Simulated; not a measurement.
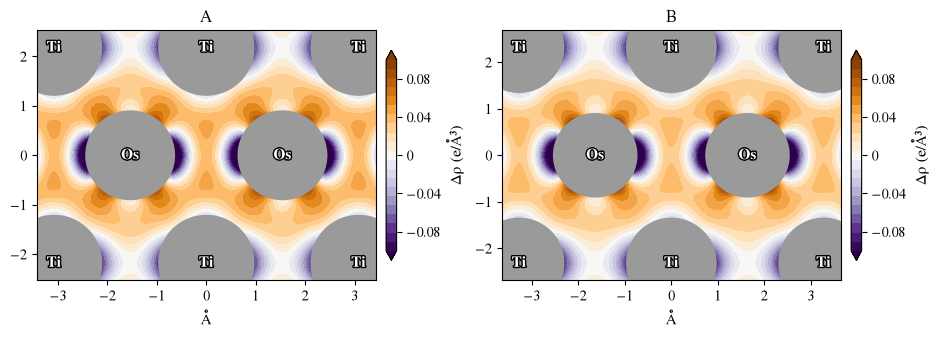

TiOs: deformation density on the (110) plane of the conventional cell at two volumes, with the same fractional coordinates and one colour scale. Grey discs cover the cores.

Space group Pm-3m.

These are results of an electronic-structure code, DFT r2SCAN, scalar-relativistic, plane waves, PAW, not measurements.

Question: How do the two volumes compare, and how does the bonding charge respond?

Answer: B is the larger cell: B has 120 % of the volume of A.
From A to B, Os–Ti goes from 2.67 to 2.83 Å, and Δρ at its midpoint from +0.05 to +0.04 e/Å³.
From A to B, Os–Os goes from 3.08 to 3.27 Å, and Δρ at its midpoint from +0.04 to +0.03 e/Å³.
The pressure is 0 GPa in A and −32 GPa in B.
The rearranged charge is 0.29 e an atom in A and 0.31 e in B.

Run times: 30 s (base cell) and 30 s (scaled cell), on 1 thread of Arm Neoverse N1 (shared host).
